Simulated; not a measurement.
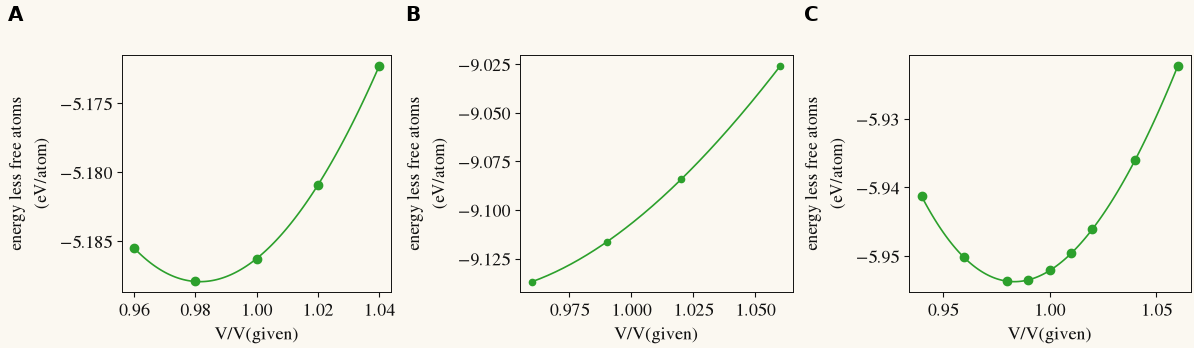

Each panel shows the energy less free atoms against V/V(given) for one of these solids: Ge, Fd-3m (No. 227), 22.6 Å³/atom; LuN, Fm-3m (No. 225), 13.5 Å³/atom; Si, Fd-3m (No. 227), 20.0 Å³/atom.

How it was computed, with an electronic-structure code: periodic Kohn-Sham DFT of a crystal at fixed atoms, scaled to the stated factor times the given cell; pressure positive in compression, energy less spherical unpolarised free atoms. Level: LDA.

### Which panel belongs to which solid?

A is Ge (energy less free atoms from −5.1879 eV/atom to −5.1723 eV/atom, V0 22.22 Å³/atom, B0 70.4 GPa); B is LuN (energy less free atoms from −9.1369 eV/atom to −9.0259 eV/atom); C is Si (energy less free atoms from −5.9537 eV/atom to −5.9223 eV/atom, V0 19.69 Å³/atom, B0 96 GPa).

For Ge, limits of the calculation: small gap, it may come from the mesh.

For LuN, limits of the calculation: no spin-orbit coupling on heavy atoms; the volumes run don't bracket the minimum of the energy, so any equilibrium value is extrapolated.

For Si, limits of the calculation: small gap, it may come from the mesh.

Timing: 17 timed runs behind this (inputs of 2 atoms) needed 5.2 to 38 s of wall time each (median 13 s), on one thread of various AMD EPYC, Arm Neoverse and Intel Xeon processors. The hosts were shared with other jobs. The program was a development build.
